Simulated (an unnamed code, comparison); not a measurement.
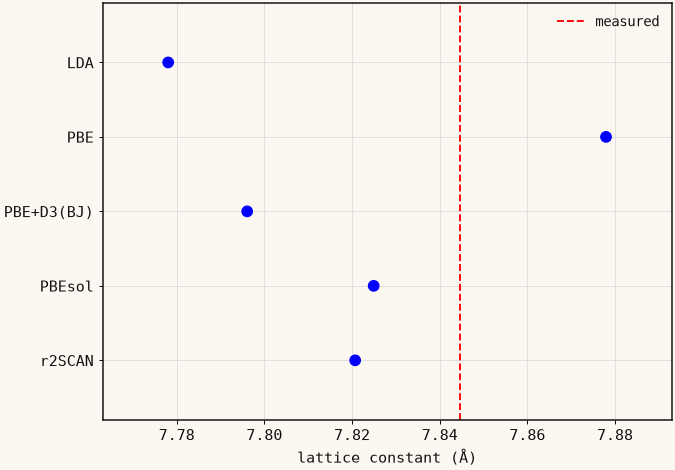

The plot gives the computed lattice constant c (I4/mmm, standard setting) by several levels of theory beside the measured value for MoSi₂ (tetragonal MoSi2-type), space group I4/mmm (No. 139).

Method: density functional and related methods for the ideal system with static nuclei, beside a published experiment (unnamed code).

The measurement: powder X-ray diffraction; Czochralski-grown material.

Settings: LDA: 420 eV, k mesh 18×18×18, own relaxed cell; PBE: 420 eV, k mesh 18×18×18, own relaxed cell; PBE+D3(BJ): 420 eV, k mesh 18×18×18, own relaxed cell; PBEsol: 420 eV, k mesh 18×18×18, own relaxed cell; r2SCAN: 500 eV, k mesh 18×18×18, own relaxed cell.

> What is the measured value?

The measured value is 7.84461 Å.

> Which level comes nearest, and how far is each from the measurement?

About equally near: PBEsol; r2SCAN. From nearest to farthest: PBEsol 7.825 (−0.3 %); r2SCAN 7.821 (−0.3 %); PBE 7.878 (+0.4 %); PBE+D3(BJ) 7.796 (−0.6 %); LDA 7.778 (−0.8 %) (values in Å).

> Do the levels err to one side?

The measurement lies within the span of the levels: LDA falls short and PBE overshoots, the usual pattern of over- and underbinding.

Keep in mind: about the measurement and the calculation: same quantity of the same phase; measured on powder at unstated temperature, computed with static nuclei; runs made as convergence tests (coarser mesh, lower cutoff, thinner slab) are left out here.

Notes kept with the whole set of runs made for this paper; some concern runs or levels that aren't shown here:
- Warning in the output of PBE, cutoff lowered to 240 eV probe on 8×8×8, PBE, cutoff lowered to 240 eV relax on 18×18×18, PBE, cutoff lowered to 240 eV tightm on 18×18×18: Warning: basis.ecutwfc = 240 eV is below the records' recommended 420 eV, and the density's cutoff is lower with it unless basis.ecutrho_ratio is high enough to keep the records' density cutoff: compare with a run at a higher cutoff
- The levels marked 'coarse k mesh' or 'cutoff lowered' are unconverged on purpose, to show what the saving costs.
- The runs used are flagged as follows: the cutoff lies below the one recommended for the datasets (PBE, cutoff lowered to 240 eV probe on 8×8×8, PBE, cutoff lowered to 240 eV relax on 18×18×18, PBE, cutoff lowered to 240 eV tightm on 18×18×18).
- The levels differ in their occupations: smearing of 0.15 eV for PBE, coarse k mesh, PBE, cutoff lowered to 240 eV, PBE, PBEsol, r2SCAN; smearing of 0.1 eV for LDA, PBE+D3(BJ).
- A check of the database entry that serves as start cell says: an entry of 1927. It is no reference to that extent; relaxed levels don't depend on it.

Timing: 15 of the runs behind this (unnamed code; inputs of 3 atoms) took 1.5 s to 3.1 min of wall time each (median 74 s), on 1 to 2 threads of various Arm Neoverse and Intel Xeon processors. Of these: PBE single point (2 runs), 1.5 to 2 s each on one thread; PBEsol single point, 2.5 s on one thread; PBEsol cell relaxation (2 runs), 59 to 74 s each on one thread; PBE cell relaxation (5 runs), 8.7 s to 2.1 min each on one thread; LDA cell relaxation, 2.9 min on one thread; PBE+D3(BJ) cell relaxation, 3.1 min on one thread. Launch command of the longest: `dft run input.yaml --threads 1 --pin off --max-ram 2560MiB --backend cpu --events-out ev --progress --plain --runs-dir out`. The times give a sense of scale, and aren't a controlled comparison. The hosts were shared, and the unnamed code was a development build.
